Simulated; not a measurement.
The calculation's input:

```
crystal:
  lattice:
    - [1.4316899074, 0.8265865534, 5.9577715763]
    - [-1.4316899074, 0.8265865534, 5.9577715763]
    - [0.0, -1.6531731068, 5.9577715763]
  atoms:
    - { symbol: Pd, position: [0.0, 0.0, 0.0] }
    - { symbol: Co, position: [0.5, 0.5, 0.5], spin: 2.0 }
    - { symbol: O, position: [0.112476, 0.112476, 0.112476] }
    - { symbol: O, position: [0.887524, 0.887524, 0.887524] }
hamiltonian:
  xc: pbesol
  pseudopotentials: { kind: paw }
magnetization:
  spin_polarized: true
kpoints:
  mp_grid: { grid: [11, 11, 11] }
scf:
  occupations: { method: fermi_dirac, width: 0.05 }
output:
  forces: true
  stress: true
  eigenvalues: true
  write_density: true
  write_potential: true
  elf: true
  volumetric_format: npy
```

Launched as:

```sh
dft run input.yaml --threads 2 --pin off --max-ram 5632MiB --backend cpu --events-out ev --progress --plain --runs-dir out
```

Below, planes, directions and counts refer to the conventional cell (a = 2.86 Å, b = 2.86 Å, c = 17.87 Å, α = 90.00°, β = 90.00°, γ = 120.00°).

Space group R-3m; a cell that goes back to a database of computed crystals (as listed there, or changed since), not necessarily the ambient phase; computed pressure about −11 GPa in this cell; the program warned that a starting moment wasn't kept; spin-polarised, but the moments vanished.

Computed with Kohn-Sham DFT of a periodic cell, PBEsol, built-in PAW.

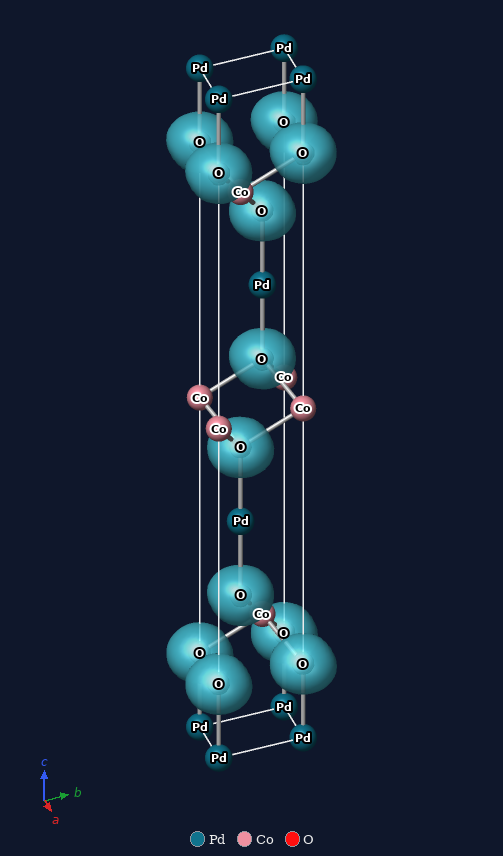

CoPdO₂. Isosurface of the ELF at 0.6 (cyan), seen at an oblique angle. Only the valence region is drawn (cores and ρ < 0.01 e/Å³ removed). Sticks mark near contacts.

Core electrons are frozen (PAW), and the valence fields are smoothed inside the atomic spheres.

Q: What do the ELF domains correspond to?

A: The surface consists of six regions wrapped around O (the valence shell of each), counted in one cell of 12 atoms. Regions shared between cells count once.

Values along some short contacts:
Co–O (1.92 Å): the ELF peaks at about 0.85 in the valence shell of O, 0.6 Å from its nucleus, and is about 0.20 at the midpoint (no localised pair shows between them). Pd–O (2.01 Å): the ELF peaks at about 0.85 in the valence shell of O, 0.6 Å from its nucleus, and is about 0.15 at the midpoint (no shared electron pair shows on this line).

Q: Does the calculation make it a metal, or give it a gap?

A: It has no gap at the Fermi level in this calculation; for some compounds with open d or f shells that is a failure of the functional, or of the magnetic order tried, and not a property.

The PBEsol single point behind this (4 atoms in its input) needed 18 s (wall time) on 2 threads of Intel Xeon Platinum 8375C (Ice Lake), with a peak memory of 0.61 GiB. The host was shared, and the program was a development build.
